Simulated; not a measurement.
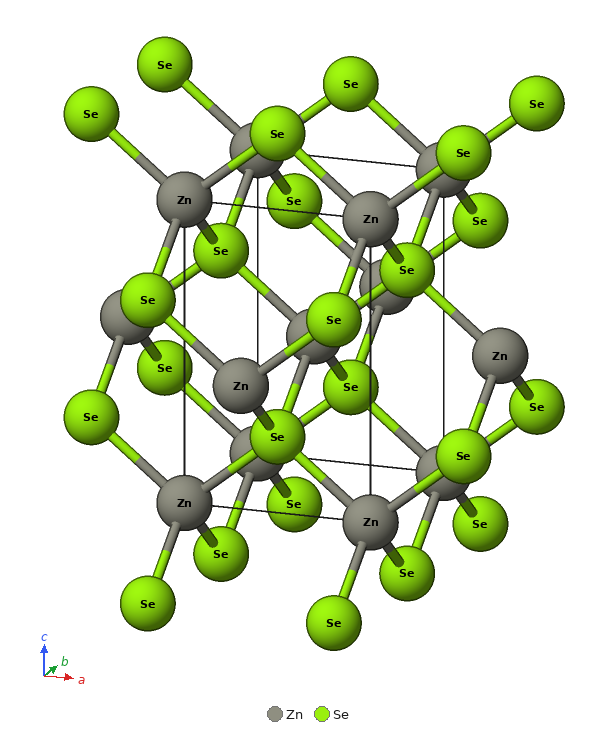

A ball-and-stick rendering, viewed slightly off an axis. Lines trace the edges of the conventional unit cell. Outside the box, the atoms bonded to those within are drawn.

ZnSe, space group I-4m2 (No. 119), a = 3.805 Å, b = 3.805 Å, c = 5.987 Å, α = 90.00°, β = 90.00°, γ = 90.00°. The structure comes from a structure based on an entry of the Crystallography Open Database. The cell was then strained or its atoms displaced on purpose. A calculation with the program used it as input.

This one geometry was computed with an electronic-structure code (DFT, plane waves, PAW) at three levels of theory: HSE06, PBE and r2SCAN. It was relaxed with r2SCAN and then strained.

Q: Which level gives the highest pressure at this volume, and what does that say about its equilibrium volume?

A: Highest: PBE (5.5 GPa), which points to the largest equilibrium volume. Lowest, with the smallest volume: r2SCAN (3.2 GPa). Levels within 0.5 GPa of each other can't be told apart.

Q: How does the band gap change with the level of theory?

A: PBE: a gap of 1.27 eV, direct; r2SCAN: a gap of 1.86 eV, direct; HSE06: a gap of 2.41 eV, direct.

Q: Collect the results in a table.

A:
| level | cutoff (eV) | k-mesh of the run's cell | gap (eV) | pressure (GPa) |
| --- | --- | --- | --- | --- |
| HSE06 | 420 | 6×6×6 | 2.41 | 4.5 |
| PBE | 420 | 8×8×8 | 1.27 | 5.5 |
| r2SCAN | 500 | 8×8×8 | 1.86 | 3.2 |

Gaps are taken on the k-mesh, the band path or extra points of each run.

Wall time of the runs with 2 atoms in the input: PBE single point, 2.5 s; r2SCAN single point, 4.4 s; HSE06 single point, 64 s. They ran on 4 threads of Intel Xeon Platinum 8259CL (Skylake/Cascade Lake). Launch command: `dft run input.yaml --threads 4 --pin off --max-ram 5529MiB --backend cpu --events-out ev --progress --plain --runs-dir out`. The times give a sense of scale, and aren't a controlled comparison. The hosts were shared with other jobs. The program was a development build.
